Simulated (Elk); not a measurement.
**Run report: CrB₂, single-point calculation (part 1 of 2)**

The run: single-point calculation of CrB₂ (P6/mmm, 3 atoms in the cell). Method and program: DFT, LDA (Perdew-Wang), all-electron APW+lo, Dirac cores, scalar-relativistic bands, spin-polarised (Elk 11.2.3 (patched build)).

The structure derives from an entry of the Crystallography Open Database. It belongs to a series of runs on one base structure; here: magnetic structure factors without spin-orbit coupling, Elk.

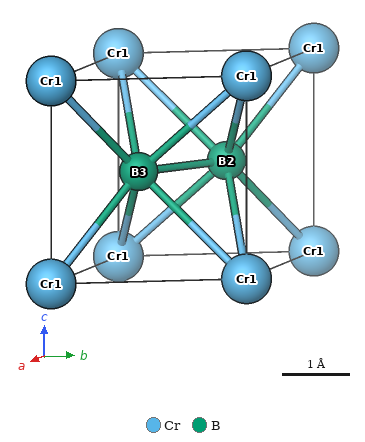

*The structure (ball-and-stick view of the cell of the calculation, seen slightly off an axis; atoms are numbered from 1 in the order of the input). An atom can appear more than once, as a periodic image.*

Input (elk.in)
```
tasks
  0
  195
  196

xctype
  3

rgkmax
  7.5

gmaxvr
  14.0

lmaxapw
  9

lmaxo
  7

lmaxi
  2

nrmtscf
  1.5

nempty
  14

epspot
  1e-06

epsengy
  1e-05

maxscl
  160

lradstp
  4

swidth
  0.0011025

hmaxvr
  7.0

reducebf
  0.5

spinpol
  .true.

sppath
  './'

avec
  5.61248659014 0.00000000000 0.00000000000
  -2.80624329507 4.86055596538 0.00000000000
  0.00000000000 0.00000000000 5.80145920260

atoms
  2
  'Cr.in'
  1
  0.000000000000 0.000000000000 0.000000000000   0.00000 0.00000 -0.50000
  'B.in'
  2
  0.333333333300 0.666666666700 0.500000000000   0.00000 0.00000 0.00000
  0.666666666700 0.333333333300 0.500000000000   0.00000 0.00000 0.00000

ngridk
  11 11 10
```

Launch command:
```bash
OMP_NUM_THREADS=2 elk
```

Standard output
```
┌─────────────────────────────────┐
│ Elk code version 11.2.3 started │
└─────────────────────────────────┘

┌──────────────────┐
│ Current task : 0 │
└──────────────────┘

Warning(gndstate): core states of species 2 leak from the muffin-tin :   0.7252506142E-03

┌────────────────────┐
│ Current task : 195 │
└────────────────────┘

Info(sfacrho): density structure factors written to SFACRHO.OUT

 Energy window :   -1100000.000       1100000.000

┌────────────────────┐
│ Current task : 196 │
└────────────────────┘

Info(sfacmag): magnetic structure factors written to SFACMAG_j.OUT
 for magnetic components j =  1
 (this corresponds to the z-component of the magnetisation)

 Energy window :   -1100000.000       1100000.000

┌──────────────────┐
│ Elk code stopped │
└──────────────────┘
```

INFO.OUT (set-up, first and last loops)
```
┌─────────────────────────┐
│ Elk code version 11.2.3 │
└─────────────────────────┘

All units are atomic (Hartree, Bohr, etc.)

┌─────────────────────────────────────────────────┐
│ Ground-state run starting from atomic densities │
└─────────────────────────────────────────────────┘

Lattice vectors :
   5.612486590       0.000000000       0.000000000
  -2.806243295       4.860555965       0.000000000
   0.000000000       0.000000000       5.801459203

Reciprocal lattice vectors :
   1.119501171      0.6463443022      -0.000000000
   0.000000000       1.292688604       0.000000000
   0.000000000      -0.000000000       1.083035334

Unit cell volume      :    158.2626768
Brillouin zone volume :    1.567332352

Muffin-tin inner radius fraction :   0.1000000000E-01

Nuclei treated as point charges

Species : 1 (Cr)
 parameters loaded from : Cr.in
 name : chromium
 nuclear charge    :   -24.00000000
 electronic charge :    24.00000000
 atomic mass :    94783.09202
 muffin-tin radius :    1.960000000
 number of radial points in muffin-tin :    749
 inner part over the whole radius :   0.9618576524E-02
 number on inner part of muffin-tin    :    529
 approximate nuclear radius :   0.6987106690E-04
 number of mesh points to nuclear radius :    264
 atomic positions (lattice), magnetic fields (Cartesian) :
  1 :   0.00000000  0.00000000  0.00000000    0.00000000  0.00000000 -0.50000000

Species : 2 (B)
 parameters loaded from : B.in
 name : boron
 nuclear charge    :   -5.000000000
 electronic charge :    5.000000000
 atomic mass :    19707.24742
 muffin-tin radius :    1.470000000
 number of radial points in muffin-tin :    449
 inner part over the whole radius :   0.8820077158E-02
 number on inner part of muffin-tin    :    305
 approximate nuclear radius :   0.4534157419E-04
 number of mesh points to nuclear radius :    133
 atomic positions (lattice), magnetic fields (Cartesian) :
  1 :   0.33333333 -0.33333333  0.50000000    0.00000000  0.00000000  0.00000000
  2 :  -0.33333333  0.33333333  0.50000000    0.00000000  0.00000000  0.00000000

Total number of atoms per unit cell :    3
Total muffin-tin volume :    58.15122350
 ratio of muffin-tin to unit cell volume :   0.3674348538

Spin treatment :
 spin-polarised
 global magnetic field (Cartesian) :    0.000000000       0.000000000       0.000000000
 collinear magnetisation in z-direction

Number of Bravais lattice symmetries :   24
Number of crystal symmetries         :   24
Crystal has inversion symmetry
Real symmetric eigensolver will be used

k-point grid :     11    11    10
k-point offset :    0.000000000       0.000000000       0.000000000
k-point set is reduced with full crystal symmetry group
Total number of k-points :       96

Muffin-tin radius times maximum |G+k| :    7.500000000
 using average radius
Maximum |G+k| for APW functions       :    4.591836735
Maximum (1/2)|G+k|²                   :    10.54248230
Maximum |G| for potential and density :    14.00000000
Constant for pseudocharge density :    7
 order of it for each species :   14  14
 order of it for pair densities of each species (exact exchange by exxq0 0: 15) :   14   9
Radial integration step length :    4

G-vector grid sizes :     27    27    27
Number of G-vectors :     7285

Maximum angular momentum used for
 APW functions            :    9
 outer part of muffin-tin :    7
 inner part of muffin-tin :    2

Total nuclear charge    :   -34.00000000
Total core charge       :    14.00000000
Total valence charge    :    20.00000000
Total excess charge     :    0.000000000
Total electronic charge :    34.00000000

Effective Wigner radius, rₛ :    1.035786692

Number of empty states         :     42
Total number of valence states :    106
Total number of core states    :     14

Third-order local-orbitals added for an l without core states : T
Total number of local-orbitals :     37

Exchange-correlation functional :      3     0     0
 Perdew-Wang/Ceperley-Alder, Phys. Rev. B 45, 13244 (1992)
 gradient requirement :    0
 local density approximation (LDA)

Smearing type :    3
 Fermi-Dirac
Smearing width :   0.1102500000E-02
Effective electronic temperature (K) :    348.1419648

Mixing type :    3
 Broyden mixing, J. Phys. A: Math. Gen. 17, L317 (1984)

Kohn-Sham potential initialised from atomic data

┌──────────────────────────────┐
│ Self-consistent loop started │
└──────────────────────────────┘

┌─────────────────┐
│ Loop number : 1 │
└─────────────────┘

Energies :
 Fermi                       :     0.47040968014418
 sum of occupied eigenvalues :     -629.15599481983
 electron kinetic            :      1098.0960265327
 core electron kinetic       :      1002.2500835002
 Coulomb                     :     -2142.7346129777
 Coulomb potential           :     -1675.1329424766
 nuclear-nuclear             :     -198.60928694172
 electron-nuclear            :     -2217.9260543930
 Hartree                     :      273.80072835699
 Madelung                    :     -1305.1681417395
 xc potential                :     -52.082107136926
 xc effective B-field        :    -0.13943875942576E-01
 external B-field            :      0.0000000000000
 exchange                    :     -50.958050439818
 correlation                 :     -2.6347598156162
 electron entropic           :    -0.22501247475280E-03
 total energy                :     -1098.2316217129
 (external B-field energy excluded from total)

Charges :
 core                        :    14.00000000
 valence                     :    20.00000000
 interstitial                :    6.224892776
 muffin-tins (core leakage)
  species : 1 (Cr)
   atom 1                    :    20.20755933     ( -0.7223291227E-06)
  species : 2 (B)
   atom 1                    :    3.783773946     (  0.7335008288E-03)
   atom 2                    :    3.783773946     (  0.7335008288E-03)
 total in muffin-tins        :    27.77510722
 total calculated charge     :    33.99845655
 total charge                :    34.00000000
 error                       :   0.1543450200E-02

Moments :
 interstitial                :   0.1051101857
 muffin-tins
  species : 1 (Cr)
   atom 1                    :   0.7994013843
  species : 2 (B)
   atom 1                    :  -0.1373333471E-01
   atom 2                    :  -0.1373333471E-01
 total in muffin-tins        :   0.7719347149
 total moment                :   0.8770449006

┌─────────────────┐
│ Loop number : 2 │
└─────────────────┘

Energies :
 Fermi                       :     0.46737361537516
 sum of occupied eigenvalues :     -629.31208374498
 electron kinetic            :      1098.9620745343
 core electron kinetic       :      1002.4690784004
 Coulomb                     :     -2143.3015388980
 Coulomb potential           :     -1674.7829084529
 nuclear-nuclear             :     -198.60928694172
 electron-nuclear            :     -2219.4205662354
 Hartree                     :      274.72831427907
 Madelung                    :     -1305.9100846716
 xc potential                :     -53.453477875977
 xc effective B-field        :    -0.16191940753575E-01
 external B-field            :      0.0000000000000
 exchange                    :     -51.001853403589
 correlation                 :     -2.6358046414627
 electron entropic           :    -0.22379394438185E-03
 total energy                :     -1097.9773462027
 (external B-field energy excluded from total)

Charges :
 core                        :    14.00000000
 valence                     :    20.00000000
 interstitial                :    6.189457708
 muffin-tins (core leakage)
  species : 1 (Cr)
   atom 1                    :    20.28758547     ( -0.7223528904E-06)
  species : 2 (B)
   atom 1                    :    3.761478409     (  0.7340900025E-03)
   atom 2                    :    3.761478409     (  0.7340900025E-03)
 total in muffin-tins        :    27.81054229
 total calculated charge     :    33.99845507
 total charge                :    34.00000000
 error                       :   0.1544930748E-02

Moments :
 interstitial                :   0.1208440397
 muffin-tins
  species : 1 (Cr)
   atom 1                    :   0.8628582339
  species : 2 (B)
   atom 1                    :  -0.1064924067E-01
   atom 2                    :  -0.1064924067E-01
 total in muffin-tins        :   0.8415597526
 total moment                :   0.9624037923

RMS change in Kohn-Sham potential (target) :   0.5442587765     (  0.1000000000E-05)
Absolute change in total energy (target)   :   0.2542755102     (  0.1000000000E-04)

[... loops left out ...]

┌──────────────────┐
│ Loop number : 22 │
└──────────────────┘

Energies :
 Fermi                       :     0.46554904409506
 sum of occupied eigenvalues :     -629.43280311463
 electron kinetic            :      1108.9955275673
 core electron kinetic       :      1002.2524135913
 Coulomb                     :     -2152.6792742468
 Coulomb potential           :     -1666.3805236938
 nuclear-nuclear             :     -198.60928694172
 electron-nuclear            :     -2246.7859731856
 Hartree                     :      292.71598588056
 Madelung                    :     -1319.4890123999
 xc potential                :     -72.033598112956
 xc effective B-field        :    -0.14208717375182E-01
 external B-field            :      0.0000000000000
 exchange                    :     -51.827289067989
 correlation                 :     -2.6610801806890
 electron entropic           :    -0.25236725347314E-03
 total energy                :     -1098.1723682954
 (external B-field energy excluded from total)

Charges :
 core                        :    14.00000000
 valence                     :    20.00000000
 interstitial                :    5.560123160
 muffin-tins (core leakage)
  species : 1 (Cr)
   atom 1                    :    21.78843501     ( -0.7226548018E-06)
  species : 2 (B)
   atom 1                    :    3.325720914     (  0.7252506765E-03)
   atom 2                    :    3.325720914     (  0.7252506765E-03)
 total in muffin-tins        :    28.43987684
 total calculated charge     :    33.99847328
 total charge                :    34.00000000
 error                       :   0.1526720385E-02

Moments :
 interstitial                :   0.7128777468E-01
 muffin-tins
  species : 1 (Cr)
   atom 1                    :   0.7611656945
  species : 2 (B)
   atom 1                    :  -0.3961644593E-02
   atom 2                    :  -0.3961644593E-02
 total in muffin-tins        :   0.7532424053
 total moment                :   0.8245301800

RMS change in Kohn-Sham potential (target) :   0.6100282768E-06 (  0.1000000000E-05)
Absolute change in total energy (target)   :   0.7608080750E-05 (  0.1000000000E-04)

Convergence targets achieved

┌──────────────────┐
│ Loop number : 23 │
└──────────────────┘
```

Run time: the Elk run behind this (3 atoms in its input) took 2.1 min on 2 threads of Arm Neoverse V2. The host was shared, so the time is rough.
